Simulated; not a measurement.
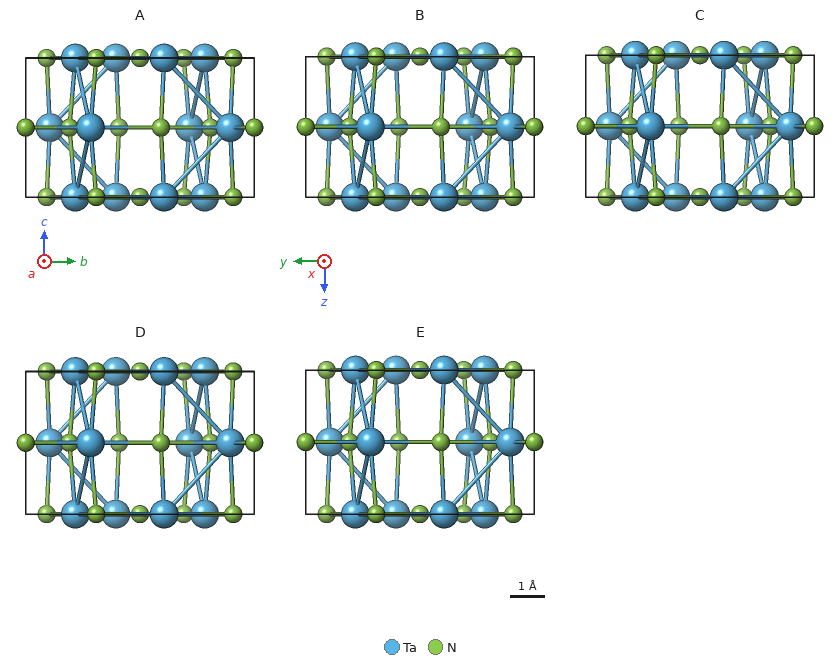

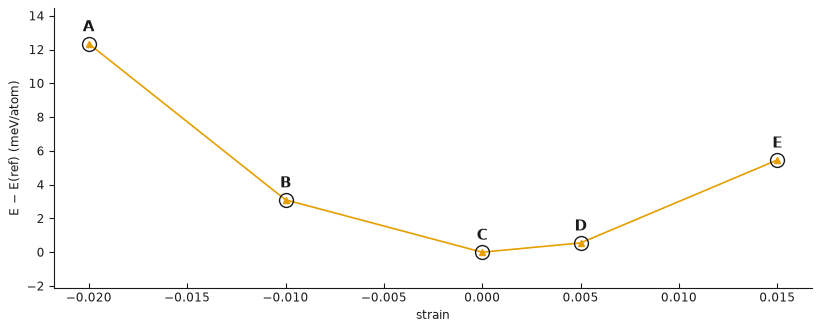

Solid Ta$_{4}$N$_{5}$ (I4/m): the cell is strained along z alone, with the atoms kept at their fractional coordinates. x, y and z are the Cartesian axes of the input. The lettered frames are marked on the plot. The picture is a ball-and-stick view of the conventional cell (2 times the calculation's cell), seen along the a axis. Lengths and directions refer to the drawn axes.

Level of theory: DFT r2SCAN, scalar-relativistic, plane waves, PAW. Settings: plane-wave cutoff 500 eV; k-point mesh 12 × 12 × 12; occupations gaussian; smearing width 0.15 eV; no spin polarisation. Energies (free energies at the smearing named) are counted from the relaxed crystal.

Q: What does the scan show?

A: Of the computed points the lowest is at the strain 0.00, 0.0 meV/atom. The curvature at zero strain, (1/V) d²E/dε², is about 790 GPa; it is C₃₃ with clamped ions. The distortion keeps the space group I4/m. At the strain −0.02 the cell of the drawing goes c 4.264 → 4.178 Å.

Run times: 5 of the runs behind this (r2SCAN single point; inputs of 9 atoms) needed 2.1 to 2.2 min of wall time each (median 2.2 min), on 2 threads of Intel Xeon at 2.5 GHz (Skylake/Cascade Lake). The hosts were shared with other jobs. The program was a development build.
